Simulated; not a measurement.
**Single-point calculation, with input and output: Al₁₅ZnO₂₄ (charge −1) (part 1 of 2)**

The run: single-point calculation of Al₁₅ZnO₂₄ (defect cell, 40 atoms in the cell, total charge −1). Method and program: DFT PBE, scalar-relativistic, plane waves, PAW, spin-polarised.

The structure derives from a Materials Project entry. Figures and captions count atoms from 1; the log counts them from 0 in places.

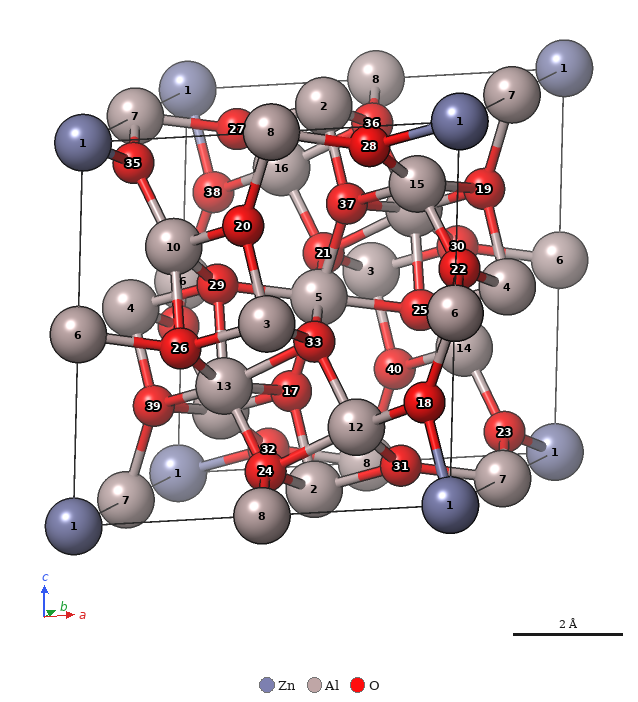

Figure 1. The input geometry (ball-and-stick view of the cell of the calculation, seen slightly off an axis; atoms are numbered from 1 in the order of the input). An atom can appear more than once, as a periodic image. Near neighbours in the periodic cell (some may lie outside the picture): Zn has 6 O at 2.01 Å; Al has 6 O at 1.81 to 2.02 Å; O has 4 Al at 1.82 to 2.02 Å; O has 3 Al at 1.81 to 2.01 Å and 1 Zn at 2.01 Å.

**Key numbers**

```tsv
quantity	value
outcome	converged
electrons treated	202
free energy	−25042.9360 eV
Fermi energy	10.659 eV
gap on the k-point mesh	4.97 eV
net moment of the cell	0.00 μB
integrated absolute moment	0.00 μB
largest force (length of the vector)	0.861 eV/Å
hardware	4 threads of Arm Neoverse V2, 24 GiB of memory available, shared host
wall time	2.7 min (CPU time 10 min)
peak memory	1.9 GiB
```

**Notes**

The program warns: starting moments were lost or changed. The cell is charged and computed with a neutralising background, so its energy and pressure depend on the cell and aren't those of a real crystal.

**Input**
```yaml
crystal:
  lattice:
    - [-4.7976, -2.769896, 4.462709]
    - [4.7976, -2.769896, 4.462709]
    - [0.0, 5.539791, 4.462709]
  atoms:
    - { symbol: Zn, position: [0.0009977914, 0.0002831244, -0.0001661809], spin: 0.15 }
    - { symbol: Al, position: [0.500971389, 0.500225456, -0.0001873075] }
    - { symbol: Al, position: [0.5009509611, 0.0002531901, 0.4998615592] }
    - { symbol: Al, position: [0.0010243251, 0.5002432191, 0.4998624529] }
    - { symbol: Al, position: [0.5009728708, 0.5002228071, 0.4998859591] }
    - { symbol: Al, position: [0.0010204449, 0.0002513095, 0.4998802373] }
    - { symbol: Al, position: [0.0010023394, 0.5003439923, -0.0002122511] }
    - { symbol: Al, position: [0.5009757677, 0.0003189147, -0.000189471] }
    - { symbol: Al, position: [0.6944520231, 0.6937251797, 0.6933292809] }
    - { symbol: Al, position: [0.1958756944, 0.1934004755, 0.6914665895] }
    - { symbol: Al, position: [0.1941434774, 0.6918357004, 0.1947429713] }
    - { symbol: Al, position: [0.6927389207, 0.1951222401, 0.1931372069] }
    - { symbol: Al, position: [0.3075746482, 0.3067850702, 0.306350367] }
    - { symbol: Al, position: [0.80620836, 0.8071446196, 0.3083587398] }
    - { symbol: Al, position: [0.8078580095, 0.3086499994, 0.804975891] }
    - { symbol: Al, position: [0.3092883785, 0.8053907216, 0.8066357542] }
    - { symbol: O, position: [0.4166777394, 0.5588226831, 0.2520639634] }
    - { symbol: O, position: [0.9086336875, 0.0628072946, 0.2636594807], spin: 0.09 }
    - { symbol: O, position: [0.9161768536, 0.5618408095, 0.7509758055] }
    - { symbol: O, position: [0.4160188527, 0.0593807679, 0.751902083] }
    - { symbol: O, position: [0.4423758744, 0.7479867932, 0.5841859807] }
    - { symbol: O, position: [0.9418788639, 0.2482264031, 0.5848440417] }
    - { symbol: O, position: [0.9383855467, 0.7365617269, 0.0923305401], spin: 0.09 }
    - { symbol: O, position: [0.439428252, 0.2490828978, 0.0846171341] }
    - { symbol: O, position: [0.7487411792, 0.5845619893, 0.4412669191] }
    - { symbol: O, position: [0.2498808418, 0.0850936737, 0.4382079542] }
    - { symbol: O, position: [0.2488667992, 0.5852819848, 0.9407289335] }
    - { symbol: O, position: [0.7373437084, 0.0926548548, 0.9372455228], spin: 0.09 }
    - { symbol: O, position: [0.2532356824, 0.4159486956, 0.5584383748] }
    - { symbol: O, position: [0.7520889834, 0.9154328315, 0.5614978675] }
    - { symbol: O, position: [0.7530470201, 0.4152311499, 0.0588955743] }
    - { symbol: O, position: [0.2647769679, 0.9077447248, 0.062336902], spin: 0.09 }
    - { symbol: O, position: [0.5595963186, 0.2524908509, 0.4155624617] }
    - { symbol: O, position: [0.0600727534, 0.7522863728, 0.414863306] }
    - { symbol: O, position: [0.0635733967, 0.2640423689, 0.907364064], spin: 0.09 }
    - { symbol: O, position: [0.5625333294, 0.7513503518, 0.915027632] }
    - { symbol: O, position: [0.5852759398, 0.4415896468, 0.7476019413] }
    - { symbol: O, position: [0.0934410958, 0.9377272581, 0.7360578497], spin: 0.09 }
    - { symbol: O, position: [0.0858343894, 0.4386595117, 0.2486792152] }
    - { symbol: O, position: [0.586008877, 0.9411569794, 0.2478139415] }
magnetization:
  spin_polarized: true
total_charge: -1
basis:
  ecutwfc: 420
  fft_grid_basis: typed
kpoints:
  mp_grid: { grid: [3, 3, 3] }
hamiltonian:
  xc: pbe
  pseudopotentials: { kind: paw }
scf:
  occupations: { method: gaussian, width: 0.05 }
output:
  forces: true
  stress: false
  eigenvalues: true
  bader: true
  write_density: true
  volumetric_format: npy
  populations: true
```

Run as:
```bash
dft run input.yaml --threads 4 --pin off --max-ram 10240MiB --backend cpu --events-out ev --progress --plain --runs-dir out
```

**Log**
```
Engine: dft, aarch64-unknown-linux-gnu
Pseudopotentials: kind: paw
Pseudopotential: Zn, paw, valence charge 12, recommended cutoff 420 eV (normal), Zn.paw
Pseudopotential: Al, paw, valence charge 3, recommended cutoff 420 eV (normal), Al.paw
Pseudopotential: O, paw, valence charge 6, recommended cutoff 420 eV (normal), O.paw
Functional definition: PBE
  parameter kappa = 0.804
  parameter beta = 0.06672455060314922
  exchange = pbe_x(kappa = kappa, mu = beta*pi^2/3)
  correlation = pbe_c(beta = beta)
Crystal: 40 atoms, lattice volume = 355.826 Å³
Basis set: ecut = 420 eV, 6945 PW (Γ), exchange–correlation on 96×96×96 points (8 copies of the dense FFT grid, shifted against one another)
Bands: 142, of which v1, the nominal top of the filled ones, is band 101 counted from 1 (100 counted from 0)
Symmetry: 1 space group operations
Space group: P1 (ITA 1), of the structure as read, at distance tolerance 7.1e-5 Å
Magnetic group: BNS 1.1 (UNI 1), of the structure as read, at distance tolerance 7.1e-5 Å
k-points: 14 of 27 (time reversal used)
Non-local potential: Zn, projectors of the file, l = 0: 2, l = 1: 2, l = 2: 3, l = 3: 1
Non-local potential: Al, projectors of the file, l = 0: 2, l = 1: 2, l = 2: 1
Non-local potential: O, projectors of the file, l = 0: 2, l = 1: 2, l = 2: 1
PAW form: soft (Blöchl's): semilocal exchange-correlation on the pseudo side does not see the compensation charge
PAW one-centre angular grid: Zn, 590 points (default); XC on 64 Gauss nodes
PAW one-centre angular grid: Al, 110 points (default); XC on 64 Gauss nodes
PAW one-centre angular grid: O, 110 points (default); XC on 64 Gauss nodes
Initial density: superposition of atomic densities (chi_scale 0.1, normalization cell, long waves kept (reshape's long-wave potential 0.43 eV rms))
Starting moments: Σ|m| = 0.69 μB on 7 of 40 sites
Initial wavefunctions: pseudopotential atomic-orbital guess
Functional: x = pbe(κ = 0.804, μ = 0.2195149727645171), c = pbe(β = 0.06672455060314922)
SCF iter   1: F=—  HF=-25057.443302 eV  |F-HF|=—  |Δ(HF+E_count)|=         —  Δρ=6.18e-2 (↑5.63e-2 ↓6.18e-2)  dr2=4.82e1  dr2_m=8.02e-2  M=0.000 μB ∫|m|=0.095 μB  β_m=0.30  ethr=3.10e-3  ⟨swp⟩=6.6  Hψ=17985  notcnv=0  defer=503
preconditioner: auto → Resta (q_TF=auto, 2.483 Å⁻¹)  ε∞=3.3  [insulator: Δε(μ)=6.630 eV  Ē_g=18.300 eV  σ=0.050 eV  W_gap=1.00  n_scr=92 (ndim 8)  ℏωp=28.0 eV  f_vac=0.000  D(μ)=0.00/eV (n_scr^D=0)  ε∞_Penn≈3.3]
spin=Collinear: Resta preconditioning applied to the charge; magnetization (m = ρ↑ − ρ↓) channel mixes plain (no charge-response kernel on spin).
SCF iter   2: F=—  HF=-25046.757967 eV  |F-HF|=—  |Δ(HF+E_count)|=    1.07e1  Δρ=3.19e-2 (↑2.84e-2 ↓3.19e-2)  dr2=1.38e1  dr2_m=4.04e-2  M=0.000 μB ∫|m|=0.076 μB  β_m=0.30  ethr=3.10e-3  ⟨swp⟩=2.3  Hψ=7340  notcnv=0  defer=982
SCF iter   3: F=—  HF=-25043.255250 eV  |F-HF|=—  |Δ(HF+E_count)|=    3.50e0  Δρ=1.55e-2 (↑1.55e-2 ↓1.55e-2)  dr2=1.95e0  dr2_m=2.07e-2  M=0.000 μB ∫|m|=0.062 μB  β_m=0.30  ethr=3.10e-3  ⟨swp⟩=3.9  Hψ=6081  notcnv=0  defer=982
SCF iter   4: F=—  HF=-25042.909224 eV  |F-HF|=—  |Δ(HF+E_count)|=   3.46e-1  Δρ=4.10e-3 (↑4.10e-3 ↓2.89e-3)  dr2=7.09e-2  dr2_m=1.07e-2  M=0.000 μB ∫|m|=0.049 μB  β_m=0.30  ethr=9.66e-4  ⟨swp⟩=2.6  Hψ=6511  notcnv=0  defer=984
SCF iter   5: F=—  HF=-25042.921774 eV  |F-HF|=—  |Δ(HF+E_count)|=   1.26e-2  Δρ=2.56e-3 (↑2.56e-3 ↓1.72e-3)  dr2=2.62e-2  dr2_m=5.59e-3  M=0.000 μB ∫|m|=0.038 μB  β_m=0.30  ethr=3.51e-5  ⟨swp⟩=2.0  Hψ=5382  notcnv=0  defer=984
SCF iter   6: F=—  HF=-25042.927853 eV  |F-HF|=—  |Δ(HF+E_count)|=   6.08e-3  Δρ=1.80e-3 (↑1.80e-3 ↓1.14e-3)  dr2=1.14e-2  dr2_m=2.95e-3  M=0.000 μB ∫|m|=0.030 μB  β_m=0.30  ethr=1.30e-5  ⟨swp⟩=2.0  Hψ=4777  notcnv=0  defer=984
SCF iter   7: F=—  HF=-25042.934367 eV  |F-HF|=—  |Δ(HF+E_count)|=   6.51e-3  Δρ=7.47e-4 (↑7.03e-4 ↓7.47e-4)  dr2=5.80e-4  dr2_m=1.57e-3  M=0.000 μB ∫|m|=0.024 μB  β_m=0.30  ethr=5.66e-6  ⟨swp⟩=2.0  Hψ=5299  notcnv=0  defer=984
Mixer restart at iter 7: flushing history
spin-set hold released at iteration 7 (site moments contracting): the magnetisation degrees of freedom join the quasi-Newton model from the next iteration; the mixer history was flushed
SCF iter   8: F=—  HF=-25042.934708 eV  |F-HF|=—  |Δ(HF+E_count)|=   3.42e-4  Δρ=5.34e-4 (↑5.26e-4 ↓5.34e-4)  dr2=3.31e-4  dr2_m=8.44e-4  M=0.000 μB ∫|m|=0.019 μB  β_m=0.65  ethr=2.87e-7  ⟨swp⟩=2.0  Hψ=4625  notcnv=0  defer=984
SCF iter   9: F=—  HF=-25042.935344 eV  |F-HF|=—  |Δ(HF+E_count)|=   6.36e-4  Δρ=1.09e-4 (↑1.01e-4 ↓1.09e-4)  dr2=7.62e-5  dr2_m=6.31e-6  M=0.000 μB ∫|m|=0.004 μB  β_m=0.58  ethr=1.64e-7  ⟨swp⟩=2.0  Hψ=5406  notcnv=0  defer=984
SCF iter  10: F=—  HF=-25042.935990 eV  |F-HF|=—  |Δ(HF+E_count)|=   6.46e-4  Δρ=3.18e-5 (↑3.18e-5 ↓3.09e-5)  dr2=6.82e-6  dr2_m=2.00e-6  M=0.000 μB ∫|m|=0.002 μB  β_m=0.71  ethr=3.77e-8  ⟨swp⟩=2.0  Hψ=5848  notcnv=0  defer=984
SCF iter  11: F=—  HF=-25042.935999 eV  |F-HF|=—  |Δ(HF+E_count)|=   8.86e-6  Δρ=1.83e-5 (↑1.83e-5 ↓1.13e-5)  dr2=2.10e-6  dr2_m=1.37e-7  M=0.000 μB ∫|m|=0.001 μB  β_m=0.67  ethr=3.38e-9  ⟨swp⟩=2.0  Hψ=5509  notcnv=0  defer=984
SCF iter  12: F=—  HF=-25042.935999 eV  |F-HF|=—  |Δ(HF+E_count)|=   8.88e-7  Δρ=5.04e-6 (↑3.79e-6 ↓5.04e-6)  dr2=2.37e-7  dr2_m=7.47e-9  M=0.000 μB ∫|m|=0.000 μB  β_m=0.84  ethr=1.04e-9  ⟨swp⟩=2.0  Hψ=5296  notcnv=0  defer=984
SCF iter  13: F=-25042.936000 eV  HF=-25042.936000 eV  |F-HF|=1.28e-8  |Δ(HF+E_count)|=   2.63e-7  Δρ=1.59e-6 (↑1.39e-6 ↓1.59e-6)  dr2=2.64e-8  dr2_m=9.39e-11  M=0.000 μB ∫|m|=0.000 μB  ethr=4.95e-11  ⟨swp⟩=19.9  Hψ=26315  notcnv=0
SCF 1 converged in 13 iterations: F = -25042.936000 eV  dr2 = 2.64e-8
  greatest PAW one-centre occupation: 0.995 electrons in one spin orbital (limit 2), on the Zn atom at site 0 (counted from 0), in its partial waves of l = 2
```

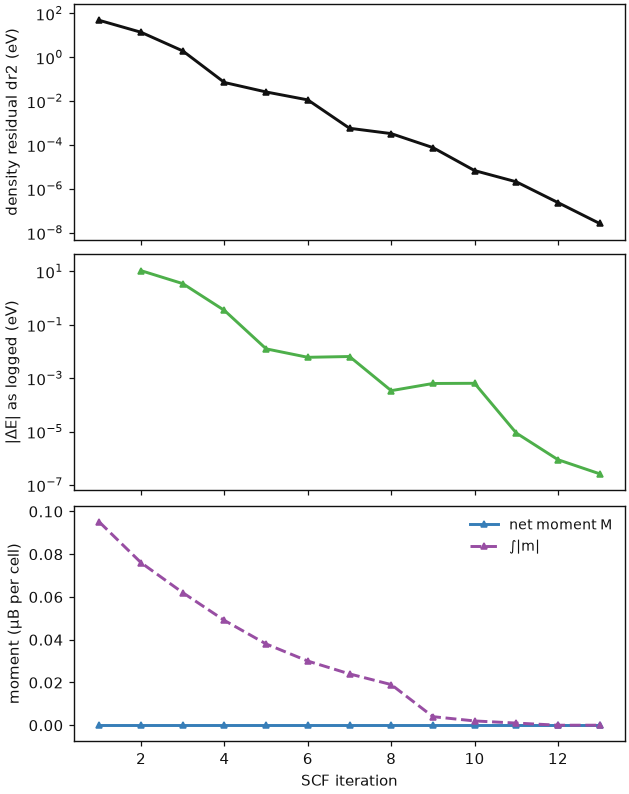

Figure 2. Convergence of the self-consistent field: density residual dr2, size of the energy change and magnetic moment against the SCF iteration. The residual falls at every step. The net moment stays at 0.0 μB per cell, and ∫|m| falls to zero.

```
WARN: the starting moments were not kept: the SCF closed with an absolute magnetisation of 9.7e-6 μB, where they sum to 0.69 μB in size (7 sites). That is at most 0.1 of that sum. Measured as dr2_m measures the in/out step, that magnetisation stands 3.4e-12 eV from none, at or under the dr2_threshold of 1.0e-7 eV: it is no larger than a step whose dr2_m would equal this threshold. The system may hold no moment; this SCF shows only that its start led to no more than that. To try another start: raise the starting moments (crystal.atoms[].spin, magnetization.per_species, magnetization.initial_magnetization, or on a non-collinear deck that types none of these the spinor_matrix: blocks that start its atoms; where the total moment is fixed, keep their sum and leave initial_magnetization as it is; typed ones take the place of any that the run laid by itself, positive ones on a crystal's lanthanoids without a Hubbard term where scf.initial_density.shell_occupations: [] is typed) or, if the notice of its spin-set hold's release reads "site moments contracting" or "site moments show no strong build", lengthen the hold (scf.mixing.spin_hold: { on: { confirm: 4 } }). Each may lead to a state that holds a moment. A second SCF, from the converged charge density, with the starting moments and any scf.initial_density.shell_occupations laid on it anew, would have followed, and was not run: the deck does not ask for one (magnetization.retry_lost_moments is false, the default). To let it run, set magnetization.retry_lost_moments: true and run the deck again, where that key's refused combinations let it; where memory then withholds it, that run's warning says so.
SCF converged after 13 iterations
Magnetization: 0.0000 μB (101.0000 up, 101.0000 down)
Absolute magnetization: 0.0000 μB (∫|ρ↑−ρ↓|, with the PAW one-centre terms)
Spin contamination: 0.0000 ħ² per cell (⟨S²⟩ above its minimum at these occupations)
Per-site moments (μB) at R_I (Å): [(-1.0568716278006827e-7, 0.8273801264165564), (6.163890311313972e-8, 0.7876341189645444), (6.187986650106225e-8, 0.7875960482655612), (6.229516545732487e-8, 0.7876711006236008), (3.353232197634532e-8, 0.7882804848572681), (3.798081184613898e-8, 0.767797842446382), (3.730043441480562e-8, 0.7680876688573129), (3.76326866206124e-8, 0.7680417575529688), (4.160158078091724e-8, 0.7510680076828508), (2.1593961028046094e-8, 0.7482025468772049), (2.1674512382263925e-8, 0.7483501182068789), (2.1561745842041365e-8, 0.7481039287295217), (4.146965005127145e-8, 0.7511028016973581), (2.1666466796167937e-8, 0.7483128565871581), (2.1621033147820163e-8, 0.7482843091989668), (2.2106863925786027e-8, 0.7480654555924691), (-8.56782439412959e-8, 0.7543159969383487), (2.1923370698169573e-8, 0.7481039287295217), (-2.068826244666009e-7, 0.7511822703680316), (-3.1408227559042004e-7, 0.7520739931484959), (-8.198105078165628e-8, 0.7542615741117411), (-3.1336147181331017e-7, 0.7520384731742144), (2.3891986121191342e-8, 0.7483128565871581), (-2.04188787197079e-7, 0.7512073296196019), (-8.238806983249927e-8, 0.7544155518446233), (-1.9976428001941121e-7, 0.7511028016973581), (-3.0868162204353097e-7, 0.7520704677755291), (2.5627232683651746e-8, 0.7482843091989668), (-8.300315372640305e-8, 0.7543981981784843), (-2.044361032652993e-7, 0.7510680076828508), (-3.115982411468634e-7, 0.7521673499567415), (2.1691556054210116e-8, 0.7483501182068789), (-8.58745147213955e-8, 0.7542426769622025), (-3.1401752797120076e-7, 0.7520935427861879), (2.964493718317935e-8, 0.7482025468772049), (-2.0345216072294014e-7, 0.7511428720600294), (-8.185933565089838e-8, 0.7543830876807673), (1.7627873978250878e-8, 0.7480654555924691), (-2.0521830802292543e-7, 0.751226728826309), (-3.142908440847235e-7, 0.7522879635373444)]
Free energy (F): -25042.936000 eV
Harris-Foulkes:  -25042.936000 eV  (|F-HF|=1.28e-8)
Internal energy: -25042.936000 eV  (E = F + TS)
E sigma→0 (E₀):  -25042.936000 eV
Fermi energy:    10.659189 eV
--- Per-component energies (eV) ---
  E_band       = 210.391085
  E_kinetic    = 4861.800601
  E_local      = -10566.817844  (includes V_loc(G=0)·N_el)
  E_nonlocal   = 1917.572884
  E_hartree    = 4081.596355
  E_xc         = -2561.766783
  E_vxc        = -2824.021346  (∫ρ·V_xc dr)
  E_paw        = -12657.667994  (= ΣΔE_a)
  E_vpaw       = -1341.399264  (= ΣTr[D̂ρ^β])
  E_aug_tail   = 0.060331  (compensation charges beyond the density's cutoff)
  E_ewald      = -10117.713550
  E_smearing   = -0.000000  (= −TS)
  E_closure    = 0.000000  (closes the sum)
  E_deformation_potential = -17.846354  (in the stress; not in F)
  Σ components = -25042.936000   (vs F -25042.936000, Δ=0.00e0)
```
